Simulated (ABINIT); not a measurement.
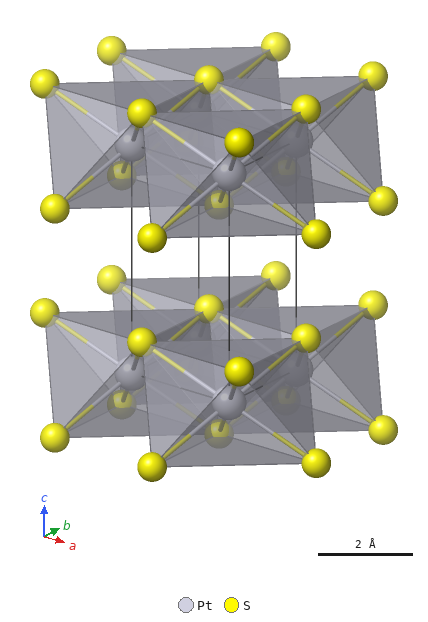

The input geometry (polyhedral view of the cell of the calculation, seen slightly off an axis; polyhedra are completed across the faces of the cell). An atom can appear more than once, as a periodic image.

Dielectric calculation, with input and output: PtS$_{2}$ (part 1 of 3)

PtS$_{2}$ (P-3m1, 3 atoms in the cell), computed with Kohn-Sham DFT of a periodic cell, PBE, PseudoDojo NC SR PBE v0.4.1 standard, no spin polarisation (ABINIT 10.8.3).

The structure derives from an entry of the Crystallography Open Database.

**Output**
```
.Version 10.8.3 of ABINIT
 DATASET    1 : space group P-3 m 1 (#164); Bravais hP (primitive hexag.)
================================================================================
 Values of the parameters that define the memory need for DATASET  1.
     intxc =       0    ionmov =       0      iscf =       7    lmnmax =       8
     lnmax =       8     mgfft =      60  mpssoang =       4    mqgrid =    3001
     natom =       3  nloc_mem =       1    nspden =       1   nspinor =       1
    nsppol =       1      nsym =      12    n1xccc =    2501    ntypat =       2
    occopt =       1   xclevel =       2
       mpw =        4822          nfft =       96000          nkpt =          10
================================================================================
================================================================================

 DATASET    2 : space group P-3 m 1 (#164); Bravais hP (primitive hexag.)
================================================================================
 Values of the parameters that define the memory need for DATASET  2 (RF).
     intxc =       0      iscf =      -3    lmnmax =       8     lnmax =       8
     mgfft =      60  mpssoang =       4    mqgrid =    3001     natom =       3
  nloc_mem =       1    nspden =       1   nspinor =       1    nsppol =       1
      nsym =      12    n1xccc =    2501    ntypat =       2    occopt =       1
   xclevel =       2
      nfft =       96000          nkpt =          32
================================================================================
================================================================================

 DATASET    3 : space group P-3 m 1 (#164); Bravais hP (primitive hexag.)
================================================================================
 Values of the parameters that define the memory need for DATASET  3 (RF).
     intxc =       0      iscf =       7    lmnmax =       8     lnmax =       8
     mgfft =      60  mpssoang =       4    mqgrid =    3001     natom =       3
  nloc_mem =       1    nspden =       1   nspinor =       1    nsppol =       1
      nsym =      12    n1xccc =    2501    ntypat =       2    occopt =       1
   xclevel =       2
      nfft =       96000          nkpt =          32
================================================================================
================================================================================

--------------------------------------------------------------------------------
------------- Echo of variables that govern the present computation ------------
--------------------------------------------------------------------------------
 -outvars: echo values of preprocessed input variables --------
            acell      1.8897261259E+00  1.8897261259E+00  1.8897261259E+00 Bohr
              amu      1.95080000E+02  3.20660000E+01
           diemac      6.00000000E+00
             ecut      4.20000000E+01 Hartree
           getddk1          0
           getddk2          0
           getddk3          2
           getwfk1          0
           getwfk2          1
           getwfk3          1
             iscf1          7
             iscf2         -3
             iscf3          7
              ixc          11
           jdtset        1    2    3
           kptopt1          1
           kptopt2          2
           kptopt3          2
         kptrlatt        4    0    0      0    4    0      0    0    4
          kptrlen      2.67827104E+01
            natom           3
            nband1         15
            nband2         15
            nband3         15
           ndtset           3
            ngfft          40      40      60
             nkpt1         10
             nkpt2         32
             nkpt3         32
             nqpt1          0
             nqpt2          1
             nqpt3          1
            nstep          80
             nsym          12
           ntypat           2
        optdriver1          0
        optdriver2          1
        optdriver3          1
           prtden           0
        prtebands           0
           prteig           0
            prtwf1          1
            prtwf2          1
            prtwf3          0
           rfelfd1          0
           rfelfd2          2
           rfelfd3          3
            rprim      3.5432000000E+00  0.0000000000E+00  0.0000000000E+00
                      -1.7716000000E+00  3.0685012107E+00  0.0000000000E+00
                       0.0000000000E+00  0.0000000000E+00  5.0388000000E+00
           shiftk      0.00000000E+00  0.00000000E+00  5.00000000E-01
          spgroup         164
           tolvrs1     1.00000000E-15
           tolvrs2     0.00000000E+00
           tolvrs3     1.00000000E-10
           tolwfr1     0.00000000E+00
           tolwfr2     1.00000000E-18
           tolwfr3     0.00000000E+00
            typat      1  2  2
           xangst      0.0000000000E+00  0.0000000000E+00  0.0000000000E+00
                       1.7716000000E+00  1.0228337369E+00  3.8949924000E+00
                      -3.0056425965E-16  2.0456674738E+00  1.1438076000E+00
            xcart      0.0000000000E+00  0.0000000000E+00  0.0000000000E+00
                       3.3478388047E+00  1.9328756351E+00  7.3604688985E+00
                      -5.6798413397E-16  3.8657512702E+00  2.1614831047E+00
             xred      0.0000000000E+00  0.0000000000E+00  0.0000000000E+00
                       6.6666666667E-01  3.3333333333E-01  7.7300000000E-01
                       3.3333333333E-01  6.6666666667E-01  2.2700000000E-01
            znucl       78.00000   16.00000

================================================================================

 chkinp: Checking input parameters for consistency, jdtset=   1.

 chkinp: Checking input parameters for consistency, jdtset=   2.

 chkinp: Checking input parameters for consistency, jdtset=   3.

================================================================================
== DATASET  1 ==================================================================

--- !DatasetInfo
iteration_state: {dtset: 1, }
dimensions: {natom: 3, nkpt: 10, mband: 15, nsppol: 1, nspinor: 1, nspden: 1, mpw: 4822, }
cutoff_energies: {ecut:  42.0, pawecutdg:  -1.0, }
electrons: {nelect:   3.00000000E+01, charge:   0.00000000E+00, occopt:   1.00000000E+00, tsmear:   1.00000000E-02, }
meta: {optdriver: 0, ionmov: 0, optcell: 0, iscf: 7, paral_kgb: 0, }
...

 Exchange-correlation functional for the present dataset will be:
  GGA: Perdew-Burke-Ernzerhof functional - ixc=11
  J.P.Perdew, K.Burke, M.Ernzerhof, PRL 77, 3865 (1996)

 Real(R)+Recip(G) space primitive vectors, cartesian coordinates (Bohr,Bohr^-1):
 R(1)=  6.6956776  0.0000000  0.0000000  G(1)=  0.1493501  0.0862273  0.0000000
 R(2)= -3.3478388  5.7986269  0.0000000  G(2)=  0.0000000  0.1724546  0.0000000
 R(3)=  0.0000000  0.0000000  9.5219520  G(3)=  0.0000000  0.0000000  0.1050205
 Unit cell volume ucvol=  3.6969680E+02 bohr^3
 Angles (23,13,12)=  9.00000000E+01  9.00000000E+01  1.20000000E+02 degrees

 getcut: wavevector=  0.0000  0.0000  0.0000  ngfft=  40  40  60
         ecut(hartree)=     42.000   => boxcut(ratio)=   2.04774

--- Pseudopotential description ------------------------------------------------
- pspini: atom type   1  psp file is ./Pt.upf
  78.00000  18.00000  171031                  znucl, zion, pspdat
12 -101130 3 -1 1374                          pspcod,pspxc,lmax,lloc,mmax
     nproj     2     2     2     2

- pspini: atom type   2  psp file is ./S.upf
  16.00000   6.00000  171031                  znucl, zion, pspdat
12 -101130 2 -1 1146                          pspcod,pspxc,lmax,lloc,mmax
     nproj     2     2     2     0

   1.33729513E+03                                ecore*ucvol(ha*bohr**3)
--------------------------------------------------------------------------------

================================================================================

--- !BeginCycle
iteration_state: {dtset: 1, }
solver: {iscf: 7, nstep: 80, nline: 4, wfoptalg: 0, }
tolerances: {tolvrs: 1.00E-15, }
...

     iter   Etot(hartree)      deltaE(h)  residm     vres2
 ETOT  1  -151.82724902586    -1.518E+02 1.127E-01 4.135E+03
 ETOT  2  -151.09215706320     7.351E-01 1.553E-02 1.415E+04
 ETOT  3  -152.55783843055    -1.466E+00 1.583E-02 9.510E+02
 ETOT  4  -152.68010924723    -1.223E-01 1.911E-02 1.761E+02
 ETOT  5  -152.68576531946    -5.656E-03 5.850E-04 1.272E+02
 ETOT  6  -152.69952284416    -1.376E-02 4.012E-04 1.388E+00
 ETOT  7  -152.69980604043    -2.832E-04 5.439E-05 1.556E-01
 ETOT  8  -152.69983884996    -3.281E-05 3.540E-05 1.294E-02
 ETOT  9  -152.69984655342    -7.703E-06 5.085E-06 4.686E-04
 ETOT 10  -152.69984856781    -2.014E-06 4.191E-06 1.826E-04
 ETOT 11  -152.69984923149    -6.637E-07 5.787E-07 4.162E-05
 ETOT 12  -152.69984945118    -2.197E-07 5.338E-07 3.167E-05
 ETOT 13  -152.69984952584    -7.466E-08 6.734E-08 9.643E-06
 ETOT 14  -152.69984955077    -2.492E-08 7.054E-08 2.129E-06
 ETOT 15  -152.69984955918    -8.412E-09 7.983E-09 3.342E-08
 ETOT 16  -152.69984956196    -2.777E-09 9.207E-09 1.962E-07
 ETOT 17  -152.69984956292    -9.641E-10 9.613E-10 2.598E-08
 ETOT 18  -152.69984956324    -3.242E-10 1.133E-09 1.945E-08
 ETOT 19  -152.69984956335    -1.022E-10 1.164E-10 4.878E-11
 ETOT 20  -152.69984956339    -4.530E-11 1.367E-10 4.302E-10
 ETOT 21  -152.69984956340    -1.174E-11 1.371E-11 9.653E-11
 ETOT 22  -152.69984956341    -4.462E-12 1.626E-11 1.136E-10
 ETOT 23  -152.69984956341    -1.734E-12 1.587E-12 7.838E-11
 ETOT 24  -152.69984956341    -9.663E-13 1.952E-12 3.973E-11
 ETOT 25  -152.69984956341     3.695E-12 2.007E-13 6.138E-10
 ETOT 26  -152.69984956340     2.160E-12 2.251E-13 5.331E-10
 ETOT 27  -152.69984956341    -2.444E-12 1.933E-14 6.411E-11
 ETOT 28  -152.69984956341    -8.271E-12 3.320E-14 2.494E-11
 ETOT 29  -152.69984956341     8.470E-12 1.792E-15 1.789E-11
 ETOT 30  -152.69984956341    -1.137E-12 2.922E-15 2.969E-12
 ETOT 31  -152.69984956340     2.785E-12 2.175E-16 6.584E-13
 ETOT 32  -152.69984956341    -2.103E-12 3.310E-16 5.052E-15
 ETOT 33  -152.69984956341    -6.196E-12 2.535E-17 2.432E-14
 ETOT 34  -152.69984956341     6.196E-12 3.698E-17 9.535E-16

 At SCF step   34       vres2   =  9.54E-16 < tolvrs=  1.00E-15 =>converged.

 Cartesian components of stress tensor (hartree/bohr^3)
  sigma(1 1)= -4.10596549E-04  sigma(3 2)=  0.00000000E+00
  sigma(2 2)= -4.10596549E-04  sigma(3 1)=  0.00000000E+00
  sigma(3 3)= -3.22146045E-04  sigma(2 1)=  0.00000000E+00

--- !ResultsGS
iteration_state: {dtset: 1, }
comment   : Summary of ground state results
lattice_vectors:
- [  6.6956776,   0.0000000,   0.0000000, ]
- [ -3.3478388,   5.7986269,   0.0000000, ]
- [  0.0000000,   0.0000000,   9.5219520, ]
lattice_lengths: [   6.69568,    6.69568,    9.52195, ]
lattice_angles: [ 90.000,  90.000, 120.000, ] # degrees, (23, 13, 12)
lattice_volume:   3.6969680E+02
convergence: {deltae:  6.196E-12, res2:  9.535E-16, residm:  3.698E-17, diffor: null, }
etotal    :  -1.52699850E+02
entropy   :   0.00000000E+00
fermie    :   2.76120898E-01
cartesian_stress_tensor: # hartree/bohr^3
- [ -4.10596549E-04,   0.00000000E+00,   0.00000000E+00, ]
- [  0.00000000E+00,  -4.10596549E-04,   0.00000000E+00, ]
- [  0.00000000E+00,   0.00000000E+00,  -3.22146045E-04, ]
pressure_GPa:   1.1213E+01
xred      :
- [  0.0000E+00,   0.0000E+00,   0.0000E+00, Pt]
- [  6.6667E-01,   3.3333E-01,   7.7300E-01,  S]
- [  3.3333E-01,   6.6667E-01,   2.2700E-01,  S]
cartesian_forces: # hartree/bohr
- [ -8.04293570E-29,  -1.70265007E-28,  -0.00000000E+00, ]
- [ -8.04293570E-29,   2.94094102E-28,  -2.59477801E-02, ]
- [  1.60858714E-28,  -1.23829096E-28,   2.59477801E-02, ]
force_length_stats: {min:   1.88305746E-28, max:   2.59477801E-02, mean:   1.72985201E-02, }
...

 Integrated electronic density in atomic spheres:
 ------------------------------------------------
 Atom  Sphere_radius  Integrated_density
    1        2.00000         14.50442366
    2        2.00000          3.92995984
    3        2.00000          3.92995984
================================================================================

 ----iterations are completed or convergence reached----

 Mean square residual over all n,k,spin=   25.714E-20; max=  36.977E-18
 reduced coordinates (array xred) for    3 atoms
       0.000000000000      0.000000000000      0.000000000000
       0.666666666667      0.333333333333      0.773000000000
       0.333333333333      0.666666666667      0.227000000000
 rms dE/dt=  1.1647E-01; max dE/dt=  2.4707E-01; dE/dt below (all hartree)
    1       0.000000000000      0.000000000000      0.000000000000
    2       0.000000000000     -0.000000000000      0.247073517062
    3      -0.000000000000      0.000000000000     -0.247073517062

 cartesian coordinates (angstrom) at end:
    1      0.00000000000000     0.00000000000000     0.00000000000000
    2      1.77160000000000     1.02283373690000     3.89499240000000
    3     -0.00000000000000     2.04566747380000     1.14380760000000
```
